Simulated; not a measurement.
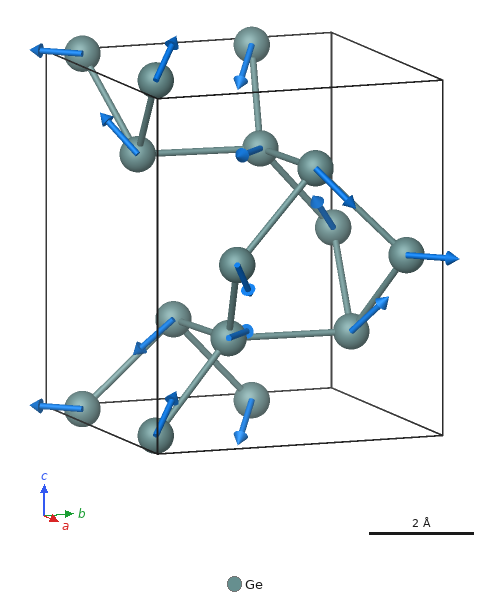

A relaxation of crystalline Ge (set up in P4_32_12). The starting structure is drawn; blue arrows show the displacements (the part carried along by the change of the cell is left out), 20 times their true length.

The picture is a ball-and-stick view of the cell of the calculation, seen slightly off an axis.

Phase: ST12.

Level of theory: DFT, BLYP, plane waves (420 eV) with PAW, scalar-relativistic. Set-up: plane-wave cutoff 420 eV; k-point mesh 3 × 3 × 3; occupations fermi dirac; smearing width 0.05 eV; no spin polarisation; cell and atoms relaxed; force threshold 0.01 eV/Å; at most 60 steps.

Describe the change and its energy.

Answer. The energy falls by 75.4 meV per atom in 4 accepted moves (6 points after the start). Largest force component: 0.29 eV/Å at the start, 0.0018 eV/Å at the end. Pressure: 8.76 GPa at the start and 0.00 GPa at the end. The SCF was repeated twice at an unchanged geometry on a basis and grid sized afresh for the cell, which shifted the energy by 1.2 meV per atom at most. The largest moves relative to the cell, 0.056 Å, are those of Ge atoms. The volume changes by +15.5 %, with a = b 5.930 → 6.160 Å (+3.9 %), c 6.980 → 7.470 Å (+7.0 %). Near-neighbour distances that change, for instance: Ge–Ge 2.488 → 2.620 Å, Ge–Ge 2.479 → 2.595 Å, Ge–Ge 2.486 → 2.577 Å. Bond angles that change, for instance: Ge–Ge–Ge 98.3° → 101.5°. The space group stays P4_32_12 (No. 96).

Timing: the BLYP relaxation behind this (12 atoms in its input) took 29 s on 4 threads of Arm Neoverse V1, with a peak memory of 0.83 GiB. Command: `dft run input.yaml --threads 4 --pin off --max-ram 8192MiB --backend cpu --events-out ev --progress --plain --runs-dir out`. The host was shared, so the time is rough. The program was a development build.
